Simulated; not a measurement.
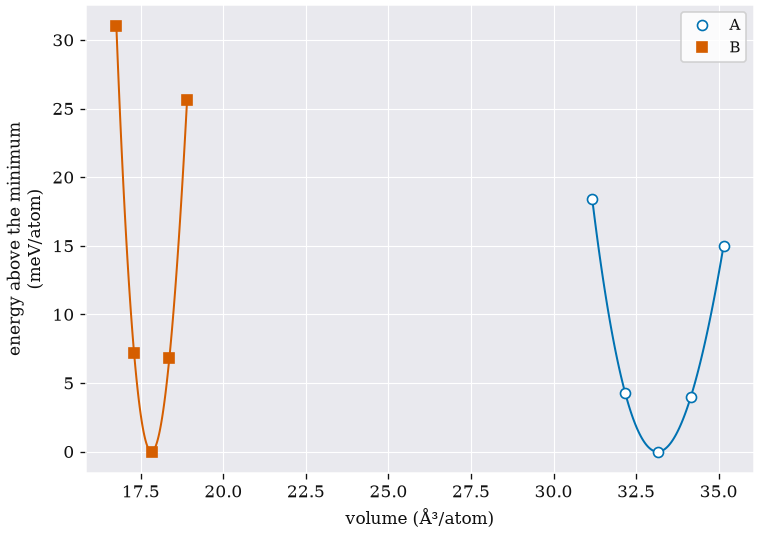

The figure compares two calculations of the energy above the minimum against volume, each curve from its own zero. The first is for BaS, space group Fm-3m (No. 225).

The cell holds 2 atoms.

Method: third-order Birch-Murnaghan fit to density functional energies at scaled volumes of the given relaxed cell, shape and atoms relaxed at each volume; energies count from the fitted minimum; plane waves with PAW datasets, Γ-centred k mesh. Level: r2SCAN, no spin polarisation.

```csv
setting,value
wave cutoff,500 eV
k mesh,6×6×6
occupations,Gaussian
smearing width,0.02 eV
```

In the second, Ba is replaced by Zr on all its sites, which gives ZrS in the same structure. The second calculation uses k mesh 14×14×14 and smearing width 0.1 eV.

Which of A and B is the second calculation, and what did the change do?

B. The equilibrium volume falls from 33.15 to 17.82 Å³/atom (−46 %) and the bulk modulus rises from 44.5 to 140.0 GPa (+215 %).

V0 and the bulk modulus come from third-order Birch–Murnaghan fits.

Wall time of the runs with 2 atoms in the input, where recorded: r2SCAN single point (8 runs), 3.5 to 8.5 s each; r2SCAN cell relaxation (2 runs), 13 to 30 s each. They ran on one thread of Arm Neoverse V1 or Arm Neoverse V2. The times give a sense of scale, and aren't a controlled comparison. The hosts were shared, and the program was a development build.
